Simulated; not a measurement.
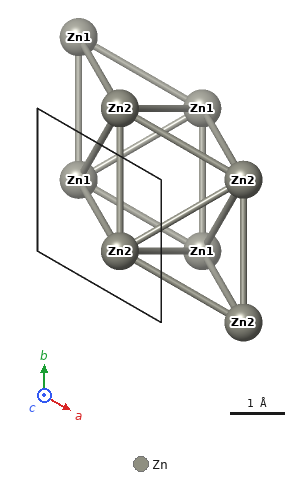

A crystal of Zn (P6_3/mmc): the cell is strained equally along x and y and separately along z, with the atoms kept at their fractional coordinates. x, y and z are the Cartesian axes of the input. The picture shows the reference cell. The picture is a ball-and-stick view of the cell of the calculation, repeated 2 × 2 × 1 with one cell outlined, seen along the c axis.

Level of theory: DFT PBE, scalar-relativistic, plane waves, PAW. (plane-wave cutoff 420 eV; k-point mesh 24 × 24 × 10; occupations gaussian; smearing width 0.15 eV; no spin polarisation). Energies (free energies at the smearing named) are counted from the cell as listed in its source, which wasn't relaxed.

Input
```yaml
crystal:
  lattice:
    - [2.6647980532, 0.0, 0.0]
    - [-1.3323990266, 2.30778281, 0.0]
    - [0.0, 0.0, 4.9467]
  atoms:
    - { symbol: Zn, position: [0.3333333333, 0.6666666667, 0.25] }
    - { symbol: Zn, position: [0.6666666667, 0.3333333333, 0.75] }
basis:
  ecutwfc: 420
kpoints:
  mp_grid: { grid: [24, 24, 10] }
hamiltonian:
  xc: pbe
scf:
  occupations: { method: gaussian, width: 0.15 }
output:
  forces: true
  stress: true
  eigenvalues: true
```

Command:
```bash
dft run input.yaml --threads 1 --pin off --max-ram 2560MiB --backend cpu --events-out ev --progress --plain --runs-dir out
```

Q: Predict the energy profile on a grid with rows −0.080, −0.040, 0.000, 0.040, 0.080 and columns −0.080, −0.040, 0.000, 0.040, 0.080 (strain along x and y; strain along z).

A: Rows: strain along x and y; columns: strain along z; values in meV/atom.

|  | −0.080 | −0.040 | 0.000 | 0.040 | 0.080 |
| --- | --- | --- | --- | --- | --- |
| −0.080 | 277.1 | 206.8 | 162.7 | 135.1 | 118.0 |
| −0.040 | 99.1 | 55.5 | 29.2 | 19.0 | 17.7 |
| 0.000 | 23.6 | 7.5 | 0.0 | 1.3 | 11.7 |
| 0.040 | 13.4 | 17.5 | 30.2 | 45.6 | 64.4 |
| 0.080 | 39.7 | 62.0 | 88.3 | 117.9 | 146.9 |

In pairs of (strain along x and y; strain along z): the lowest computed point lies at (0.000, 0.000) (0.0 meV/atom), the highest at (−0.080, −0.080) (277.1 meV/atom). The valley is tilted: raising the in-plane strain is made harder by raising the strain along z. Over the ranges scanned the energy rises more along the first axis, the in-plane strain. The pressure runs from −8.9 GPa at (0.080, 0.080) to 34.5 GPa at (−0.080, −0.080).

As a map, interpolated between the computed points (dots):

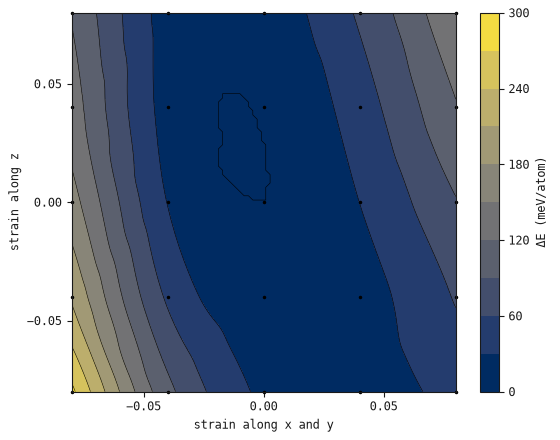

Timing: 25 of the runs behind this (PBE single point; inputs of 2 atoms) needed 6 to 12 s of wall time each (median 8.6 s), on one thread of Arm Neoverse V2. The hosts were shared with other jobs. The program was a development build.
